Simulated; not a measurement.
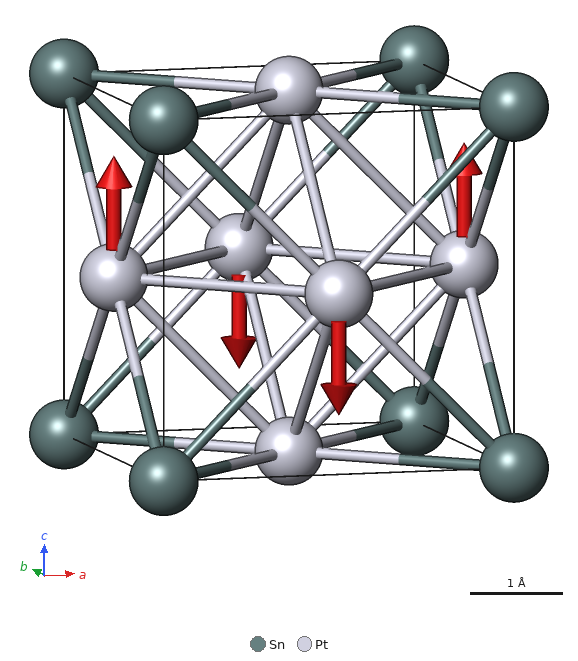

Normal modes of solid SnPt3, at the zone centre. The optical levels lie at 92 (×3), 106 (×3), 180 (×3) cm⁻¹. One mode is drawn. Displacements are drawn as red arrows; their common scale and sign are arbitrary. Style: ball-and-stick. Shown: the cell of the calculation, slightly off an axis.

Method: DFT LDA, scalar-relativistic, plane waves, PAW. Settings: plane-wave cutoff 420 eV; k-point mesh 10 × 10 × 10; occupations fermi dirac; smearing width 0.15 eV; no spin polarisation.

The frequencies depend somewhat on the k-mesh and the smearing.

Which of these frequencies is the drawn mode's?

The level at 92 cm⁻¹. This is the T₂u mode (triply degenerate; one member of the set is drawn), the lowest optical level, silent by symmetry (neither infrared- nor Raman-active). The Sn atoms stay at rest; atoms of one kind move against one another, with no net shift of their sublattice.

Timing: a run of the LDA phonon calculation behind this took 2.9 min (wall time) on one thread of Intel Xeon Platinum 8259CL (Skylake/Cascade Lake), with a peak memory of 1.8 GiB. The host was shared, and the program was a development build.
